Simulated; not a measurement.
# What a change does: single-point calculation on BaTiO₃

System: BaTiO₃ (Pm-3m, 10 atoms in the cell).
Method of run A: DFT, r2SCAN, plane waves, PAW, Ueff = 6.6 eV on Ti d, no spin polarisation.

The structure derives from an entry of the Crystallography Open Database. Text and figures count atoms from 1; the logs count them from 0 in places.

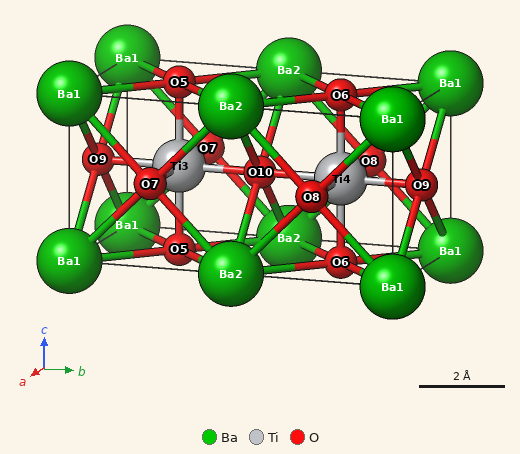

The input geometry (ball-and-stick view of the cell of the calculation, seen slightly off an axis; atoms are numbered from 1 in the order of the input).

### The input, run A
```yaml
crystal:
  lattice:
    - [4.04757787, 0.0, 0.0]
    - [0.0, 8.09515575, 0.0]
    - [0.0, 0.0, 4.04757787]
  atoms:
    - { symbol: Ba, position: [0.0, 0.0, 0.0] }
    - { symbol: Ba, position: [0.0, 0.5, 0.0] }
    - { symbol: Ti, position: [0.5, 0.25, 0.5] }
    - { symbol: Ti, position: [0.5, 0.75, 0.5] }
    - { symbol: O, position: [0.5, 0.25, 0.0] }
    - { symbol: O, position: [0.5, 0.75, 0.0] }
    - { symbol: O, position: [0.0, 0.25, 0.5] }
    - { symbol: O, position: [0.0, 0.75, 0.5] }
    - { symbol: O, position: [0.5, 0.0, 0.5] }
    - { symbol: O, position: [0.5, 0.5, 0.5] }
  symmetry: { tolerance: 0.0003 }
kpoints:
  mp_grid: { grid: [5, 3, 5], shift: [0, 0, 0] }
magnetization:
  spin_polarized: false
scf:
  occupations: { method: fermi_dirac }
hamiltonian:
  pseudopotentials: { kind: paw }
  xc: r2scan
  hubbard:
    projectors: all-electron-ortho-atomic
    sites: [{ species: Ti, l: d, u_eff: 6.6 }]
basis:
  ecutwfc: 500
  ecutrho_ratio: 8
output:
  forces: true
  stress: true
  eigenvalues: true
```

Command:
```bash
dft run input.yaml --threads 1 --pin off --max-ram 2560MiB --backend cpu --events-out ev --progress --plain --runs-dir out
```

Hardware: 1 thread of Arm Neoverse V2, 24 GiB of memory available, shared host.

### Output, shortened to warnings, some set-up lines, iterations and results (run A)
```
Basis set: ecut = 500 eV, 3429 PW (Γ), exchange–correlation on 180×360×180 points (64 copies of the dense FFT grid, shifted against one another)
Symmetry: 32 space group operations
k-points: 12 of 75
Initial density: superposition of atomic densities (chi_scale 0.1, normalization cell, long waves of neutral atoms under a Hubbard term (reshape's long-wave potential 0.00 eV rms, cloud 2.81 Å wide))
[...]
SCF iter   1: F=—  HF=-20358.548460 eV  |F-HF|=—  |Δ(HF+E_count)|=         —  Δρ=7.61e-2  dr2=1.15e1  dr2_τ=8.62e-1  ethr=3.10e-3  ⟨swp⟩=7.4  Hψ=2760  notcnv=0
SCF iter   2: F=—  HF=-20356.765261 eV  |F-HF|=—  |Δ(HF+E_count)|=    1.78e0  Δρ=3.66e-2  dr2=1.75e0  dr2_τ=2.17e-1  ethr=3.10e-3  ⟨swp⟩=4.0  Hψ=1443  notcnv=0  defer=30
SCF iter   3: F=—  HF=-20356.663084 eV  |F-HF|=—  |Δ(HF+E_count)|=   1.02e-1  Δρ=1.39e-2  dr2=2.20e-1  dr2_τ=2.59e-2  ethr=2.19e-3  ⟨swp⟩=3.2  Hψ=1049  notcnv=0  defer=30
SCF iter   4: F=—  HF=-20356.714267 eV  |F-HF|=—  |Δ(HF+E_count)|=   5.12e-2  Δρ=6.31e-3  dr2=3.75e-2  dr2_τ=6.66e-3  ethr=2.74e-4  ⟨swp⟩=4.5  Hψ=1378  notcnv=0  defer=11
SCF iter   5: F=—  HF=-20356.718398 eV  |F-HF|=—  |Δ(HF+E_count)|=   4.13e-3  Δρ=2.20e-3  dr2=6.40e-3  dr2_τ=5.23e-4  ethr=4.69e-5  ⟨swp⟩=2.8  Hψ=1198  notcnv=0  defer=7
SCF iter   6: F=—  HF=-20356.718078 eV  |F-HF|=—  |Δ(HF+E_count)|=   3.20e-4  Δρ=5.90e-4  dr2=5.57e-4  dr2_τ=3.78e-5  ethr=8.00e-6  ⟨swp⟩=2.5  Hψ=1051  notcnv=0  defer=7
SCF iter   7: F=—  HF=-20356.718018 eV  |F-HF|=—  |Δ(HF+E_count)|=   5.96e-5  Δρ=1.66e-4  dr2=3.18e-5  dr2_τ=3.14e-6  ethr=6.97e-7  ⟨swp⟩=2.3  Hψ=828  notcnv=0  defer=7
SCF iter   8: F=—  HF=-20356.718016 eV  |F-HF|=—  |Δ(HF+E_count)|=   2.25e-6  Δρ=5.88e-5  dr2=3.99e-6  dr2_τ=5.83e-7  ethr=3.97e-8  ⟨swp⟩=2.0  Hψ=983  notcnv=0  defer=7
SCF iter   9: F=—  HF=-20356.718016 eV  |F-HF|=—  |Δ(HF+E_count)|=   2.24e-7  Δρ=1.50e-5  dr2=2.50e-7  dr2_τ=1.12e-8  ethr=4.99e-9  ⟨swp⟩=2.3  Hψ=879  notcnv=0  defer=7
SCF iter  10: F=-20356.718016 eV  HF=-20356.718016 eV  |F-HF|=9.79e-10  |Δ(HF+E_count)|=   2.44e-8  Δρ=2.35e-6  dr2=5.73e-9  dr2_τ=2.39e-10  ethr=1.25e-10  ⟨swp⟩=8.1  Hψ=2407 …
SCF 1 converged in 10 iterations: F = -20356.718016 eV  dr2 = 5.73e-9
SCF converged after 10 iterations
Free energy (F): -20356.718016 eV
Harris-Foulkes:  -20356.718016 eV  (|F-HF|=9.79e-10)
Internal energy: -20356.718015 eV  (E = F + TS)
E sigma→0 (E₀):  -20356.718016 eV
Entropy (-TS):   -0.000000 eV (-0.000 meV/atom)
Fermi energy:    11.321091 eV
--- Per-component energies (eV) ---
  E_band       = -395.924784
  E_kinetic    = 1938.836770
  E_local      = -4240.561086  (includes V_loc(G=0)·N_el)
  E_nonlocal   = 392.900000
  E_hartree    = 1637.451463
  E_xc         = -950.031851
  E_vxc        = -1207.403781  (∫ρ·V_xc dr)
  E_hubbard    = 10.048559  (on-site DFT+U / exact-exchange correction)
  E_vhub       = 7.208783  (the Hubbard potential's part of the band-sum identity)
  E_paw        = -13565.894890  (= ΣΔE_a)
  E_vpaw       = -635.287761  (= ΣTr[D̂ρ^β])
  E_aug_tail   = 0.000213  (compensation charges beyond the density's cutoff)
  E_vtau       = 73.478311  (kinetic-family band-sum trace: ∫τ·v_τ [+ j·A + Jᵃ·Aᵃ] dr)
  E_ewald      = -5578.909466
  E_core_change = -0.557728  (= ΣΔE_core)
  E_smearing   = -0.000000  (= −TS)
  E_closure    = -0.000000  (closes the sum)
  Σ components = -20356.718016   (vs F -20356.718016, Δ=0.00e0)
--- Forces (eV/Å), atoms counted from 1 ---
  atom   1  Ba     0.00000000    -0.00000000    -0.00000000
  atom   2  Ba    -0.00000000     0.00000000    -0.00000000
  atom   3  Ti     0.00000000     0.00000000     0.00000000
  atom   4  Ti     0.00000000     0.00000000     0.00000000
  atom   5  O      0.00000000     0.00000000     0.00000000
  atom   6  O      0.00000000     0.00000000     0.00000000
  atom   7  O      0.00000000     0.00000000     0.00000000
  atom   8  O      0.00000000     0.00000000     0.00000000
  atom   9  O      0.00000000     0.00000000     0.00000000
  atom  10  O      0.00000000    -0.00000000    -0.00000000
  max |Σ_I F_I| component: 6.07e-29 eV/Å
--- Stress (GPa, compression-positive) ---
       -4.410818       0.000000       0.000000
        0.000000      -4.423800       0.000000
        0.000000      -0.000000      -4.410818
  P = ⅓ Tr σ = -4.4151 GPa (-44.151 kbar)
Occupation matrices written to [file]
```

The input of run B differs as follows (lines with − go, lines with + come):
```diff
-  mp_grid: { grid: [5, 3, 5], shift: [0, 0, 0] }
+  mp_grid: { grid: [2, 1, 2], shift: [0, 0, 0] }
+  eigensolver: { kind: davidson }
-  ecutrho_ratio: 8
+  xc_grid: 2
```

Predict how the results change.

The free energy of run B is 126.1 meV per atom higher, the joint effect of these numerical settings. The pressure goes from −4.42 to −2.64 GPa. The number of SCF iterations is the same. The irreducible k-points go from 12 to 3. On the same kind of shared host run B took about 0.26 times as long.

### Output, shortened to warnings, some set-up lines, iterations and results (run B)
```
Basis set: ecut = 500 eV, 3429 PW (Γ), exchange–correlation on 60×120×60 points (8 copies of the dense FFT grid, shifted against one another)
Symmetry: 32 space group operations
k-points: 3 of 4
Initial density: superposition of atomic densities (chi_scale 0.1, normalization cell, long waves of neutral atoms under a Hubbard term (reshape's long-wave potential 0.00 eV rms, cloud 2.81 Å wide))
[...]
SCF iter   1: F=—  HF=-20357.667220 eV  |F-HF|=—  |Δ(HF+E_count)|=         —  Δρ=8.06e-2  dr2=1.27e1  dr2_τ=1.04e0  ethr=1.57e-2  ⟨swp⟩=8.3  Hψ=752  notcnv=0
SCF iter   2: F=—  HF=-20355.602315 eV  |F-HF|=—  |Δ(HF+E_count)|=    2.06e0  Δρ=3.85e-2  dr2=1.95e0  dr2_τ=2.45e-1  ethr=1.57e-2  ⟨swp⟩=5.7  Hψ=382  notcnv=0
SCF iter   3: F=—  HF=-20355.423255 eV  |F-HF|=—  |Δ(HF+E_count)|=   1.79e-1  Δρ=1.40e-2  dr2=2.70e-1  dr2_τ=2.85e-2  ethr=2.44e-3  ⟨swp⟩=6.3  Hψ=393  notcnv=0  defer=2
SCF iter   4: F=—  HF=-20355.452677 eV  |F-HF|=—  |Δ(HF+E_count)|=   2.94e-2  Δρ=4.50e-3  dr2=1.91e-2  dr2_τ=3.17e-3  ethr=2.35e-5  ⟨swp⟩=5.0  Hψ=735  notcnv=0  defer=1
SCF iter   5: F=—  HF=-20355.456961 eV  |F-HF|=—  |Δ(HF+E_count)|=   4.28e-3  Δρ=1.97e-3  dr2=4.29e-3  dr2_τ=5.44e-4  ethr=2.35e-5  ⟨swp⟩=4.0  Hψ=371  notcnv=0
SCF iter   6: F=—  HF=-20355.456662 eV  |F-HF|=—  |Δ(HF+E_count)|=   2.98e-4  Δρ=7.99e-4  dr2=6.00e-4  dr2_τ=1.01e-4  ethr=5.36e-6  ⟨swp⟩=4.3  Hψ=347  notcnv=0
SCF iter   7: F=—  HF=-20355.456701 eV  |F-HF|=—  |Δ(HF+E_count)|=   3.83e-5  Δρ=1.84e-4  dr2=5.11e-5  dr2_τ=2.30e-6  ethr=7.50e-7  ⟨swp⟩=4.3  Hψ=344  notcnv=0  defer=1
SCF iter   8: F=—  HF=-20355.456711 eV  |F-HF|=—  |Δ(HF+E_count)|=   9.98e-6  Δρ=7.88e-5  dr2=1.12e-5  dr2_τ=6.13e-7  ethr=6.39e-8  ⟨swp⟩=5.3  Hψ=395  notcnv=0  defer=1
SCF iter   9: F=—  HF=-20355.456709 eV  |F-HF|=—  |Δ(HF+E_count)|=   1.93e-6  Δρ=1.94e-5  dr2=6.58e-7  dr2_τ=3.32e-8  ethr=1.40e-8  ⟨swp⟩=3.7  Hψ=278  notcnv=0  defer=1
SCF iter  10: F=-20355.456709 eV  HF=-20355.456709 eV  |F-HF|=7.45e-9  |Δ(HF+E_count)|=   9.12e-9  Δρ=2.54e-6  dr2=1.18e-8  dr2_τ=9.52e-10  ethr=8.22e-10  ⟨swp⟩=5.3  Hψ=379  …
SCF 1 converged in 10 iterations: F = -20355.456709 eV  dr2 = 1.18e-8
  Residual-converged pass: ⟨swp⟩=3.7  Hψ=395  notcnv=0  max |occ|·‖R‖ = 6.5e-6 eV (tolerance 6.7e-6 eV)  dr2=1.15e-8  dr2_τ=1.08e-9  dr2_onsite=1.75e-9  max |Δocc| = 4.0e-11
SCF converged after 10 iterations
Free energy (F): -20355.456709 eV
Harris-Foulkes:  -20355.456709 eV  (|F-HF|=7.45e-9)
Internal energy: -20355.456687 eV  (E = F + TS)
E sigma→0 (E₀):  -20355.456698 eV
Entropy (-TS):   -0.000021 eV (-0.002 meV/atom)
Fermi energy:    11.194593 eV
--- Per-component energies (eV) ---
  E_band       = -397.125087
  E_kinetic    = 1940.070751
  E_local      = -4236.022911  (includes V_loc(G=0)·N_el)
  E_nonlocal   = 391.547498
  E_hartree    = 1633.933357
  E_xc         = -950.067500
  E_vxc        = -1207.173979  (∫ρ·V_xc dr)
  E_hubbard    = 9.932974  (on-site DFT+U / exact-exchange correction)
  E_vhub       = 7.385095  (the Hubbard potential's part of the band-sum identity)
  E_paw        = -13565.389750  (= ΣΔE_a)
  E_vpaw       = -634.154930  (= ΣTr[D̂ρ^β])
  E_aug_tail   = 0.006088  (compensation charges beyond the density's cutoff)
  E_vtau       = 73.344626  (kinetic-family band-sum trace: ∫τ·v_τ [+ j·A + Jᵃ·Aᵃ] dr)
  E_ewald      = -5578.909466
  E_core_change = -0.557728  (= ΣΔE_core)
  E_smearing   = -0.000021  (= −TS)
  E_closure    = -0.000000  (closes the sum)
  Σ components = -20355.456709   (vs F -20355.456709, Δ=0.00e0)
--- Forces (eV/Å), atoms counted from 1 ---
  atom   1  Ba    -0.00000000     0.00000000    -0.00000000
  atom   2  Ba    -0.00000000     0.00000000     0.00000000
  atom   3  Ti    -0.00000000     0.00000000     0.00000000
  atom   4  Ti    -0.00000000     0.00000000     0.00000000
  atom   5  O     -0.00000000    -0.00000000     0.00000000
  atom   6  O      0.00000000    -0.00000000     0.00000000
  atom   7  O      0.00000000    -0.00000000     0.00000000
  atom   8  O      0.00000000    -0.00000000    -0.00000000
  atom   9  O     -0.00000000     0.00000000    -0.00000000
  atom  10  O     -0.00000000     0.00000000    -0.00000000
  max |Σ_I F_I| component: 3.06e-23 eV/Å
--- Stress (GPa, compression-positive) ---
       -2.644539      -0.000000       0.000000
       -0.000000      -2.644627       0.000000
        0.000000      -0.000000      -2.644539
  P = ⅓ Tr σ = -2.6446 GPa (-26.446 kbar)
Occupation matrices written to [file]
```

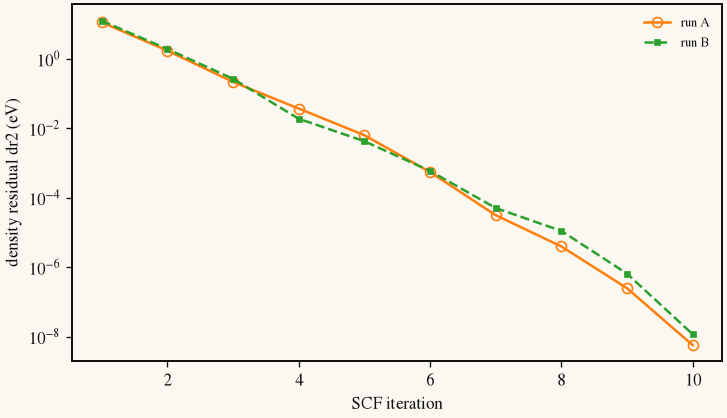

Convergence of the two runs: density residual dr2 against the SCF iteration. Run A takes 10 iterations in all, and run B takes 10.

### The two runs side by side

```csv
quantity,run A,run B
outcome,converged,converged
free energy per atom (eV),−2035.6718,−2035.5457
pressure (GPa),−4.42,−2.64
largest force (eV/Å),0.000,0.000
SCF iterations,10,10
irreducible k-points,12,3
plane waves at Γ,3429,3429
wall time (shared host),27 s,7.1 s
```

For run B: These settings are looser than, or depart from, a standard set-up, so the numbers are not reference values for this system.
